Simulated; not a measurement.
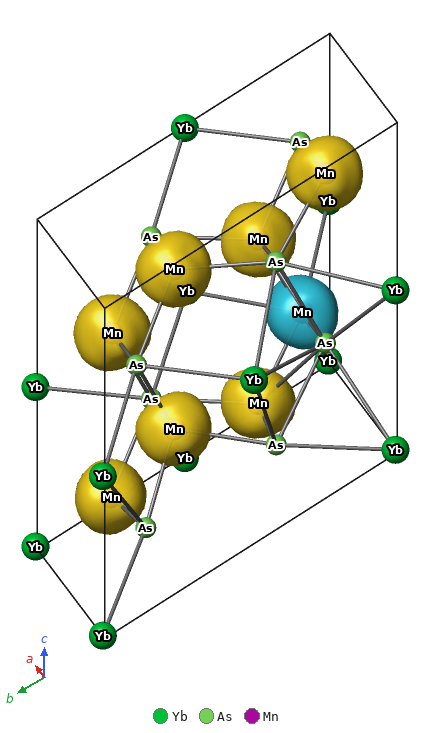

The picture shows: YbMn₂As₂ (cell with a defect). Isosurfaces of the magnetisation density (up minus down) at +0.2 (yellow) and −0.2 e/Å³ (cyan), seen at an oblique angle. Sticks mark near contacts.

No Hubbard U on the f states and no spin–orbit coupling; the program warned that a starting moment wasn't kept; spin-polarised.

Computed with DFT PBE, scalar-relativistic, plane waves, PAW.

Core electrons are frozen (PAW), and the valence fields are smoothed inside the atomic spheres.

**Which atoms carry the moments, and with what signs?**

The spin density sits on Mn: +2.4 μB, +2.2 μB (×6) and −2.4 μB in one cell of 20 atoms, with smaller moments on other sites: Yb (up to −0.12 μB) and As (up to −0.07 μB): ferrimagnetic (opposed moments on unlike sites) in this solution. The cell of the calculation (20 atoms) carries 13.2 μB of net spin moment.

Cost: the PBE relaxation behind this (20 atoms in its input) took 16 min on 8 threads of Arm Neoverse V1, with a peak memory of 4.1 GiB. The host was shared with other jobs. The program was a development build.
